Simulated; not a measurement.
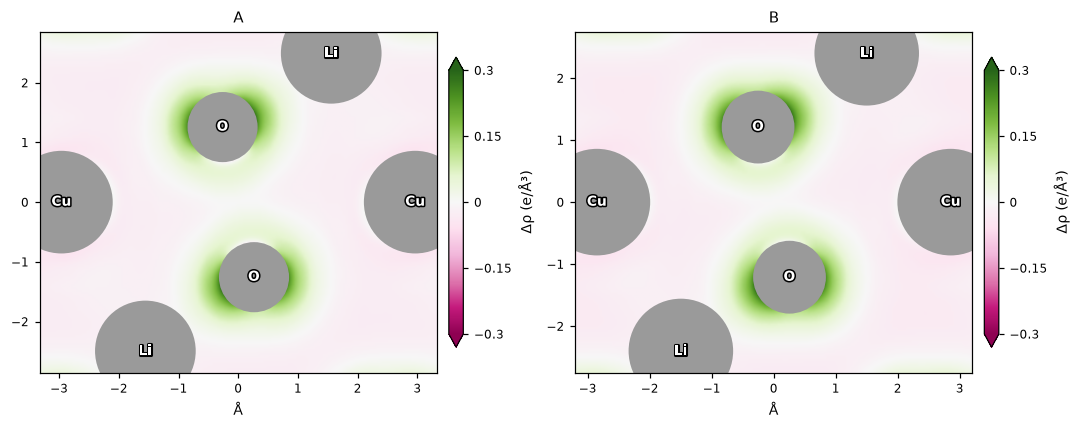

LiCuO2: deformation density on the (010) plane of the conventional cell at two volumes, with the same fractional coordinates and one colour scale. Grey discs cover the cores.

Space group C2/m; not relaxed (largest force 0.5 eV/Å). Effective Hubbard U: 4.0 eV on Cu d. The cell comes from a database of computed structures, not from a measurement.

Computed with DFT PBE+U, scalar-relativistic, plane waves, PAW.

Which panel is the larger cell, by how much, and what changes?

A is the larger cell: A has 112 % of the volume of B.
- The pressure is 7.3 GPa in B and −7.2 GPa in A.
- Bader charges in B: Li +0.90, Cu +1.16 and O −1.03 e; in A: Li +0.90, Cu +1.12 and O −1.01 e.
- The rearranged charge is 0.21 e an atom in B and 0.21 e in A.
- The scaled cell isn't relaxed: forces reach 0.5 eV/Å.

Run times: 110 s (base cell) and 110 s (scaled cell), on 1 thread of Arm Neoverse N1, with other jobs on the host.
